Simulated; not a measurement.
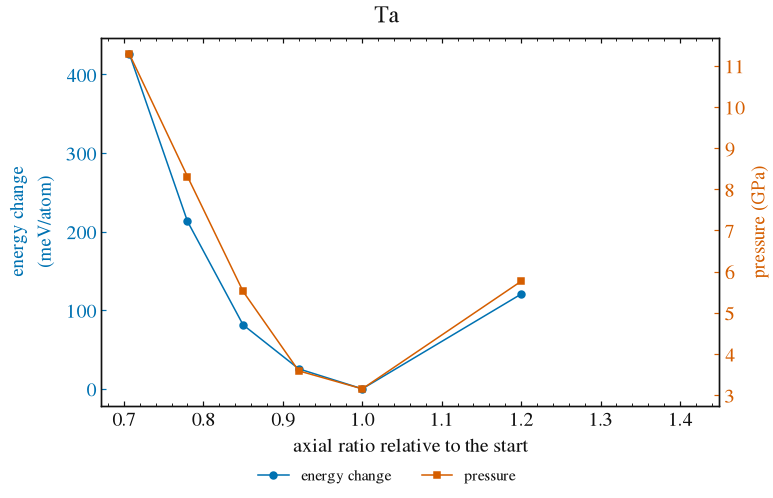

The figure shows the energy change and pressure against relative axial ratio for Ta, space group Im-3m (No. 229).

Starting cell:
```
CELL_PARAMETERS angstrom
-1.65128 1.65128 1.65128
1.65128 -1.65128 1.65128
1.65128 1.65128 -1.65128
ATOMIC_POSITIONS crystal
Ta 0.00000 0.00000 0.00000
```

Calculation: deformation of a crystal at fixed volume, lengths along the axis scaled against those across it, fractional coordinates fixed, by plane-wave density functional theory with PAW datasets, free energies less that of the undisturbed cell, pressure positive in compression; scalar-relativistic. Level: PBE, no spin polarisation.

- wave cutoff: 420 eV
- k mesh: 22×22×22
- occupations: Gaussian
- smearing width: 0.15 eV
- k shift: (0, 0, 0) (mesh steps)
- start: as given
- path: tetragonal
- axis direction: (0, 0, 1) (Cartesian unit vector)

The points at relative axial ratio 1.300 and 1.414 are left out of the plot. What values does the calculation give there?

```
axial ratio relative to the start  energy change (meV/atom)  pressure (GPa)
                            1.300                       214           7.918
                            1.414                       260           9.214
```

Note: reference crystal is not relaxed.

Timing: 8 of the runs behind this (PBE single point) took 2.1 to 10 s of wall time each (median 6.8 s), on one thread of Arm Neoverse V2 or Intel Xeon Platinum 8488C (Sapphire Rapids). Launch command: `dft run input.yaml --threads 1 --pin off --max-ram 2560MiB --backend cpu --events-out ev --progress --plain --runs-dir out`. The hosts were shared, and the program was a development build.
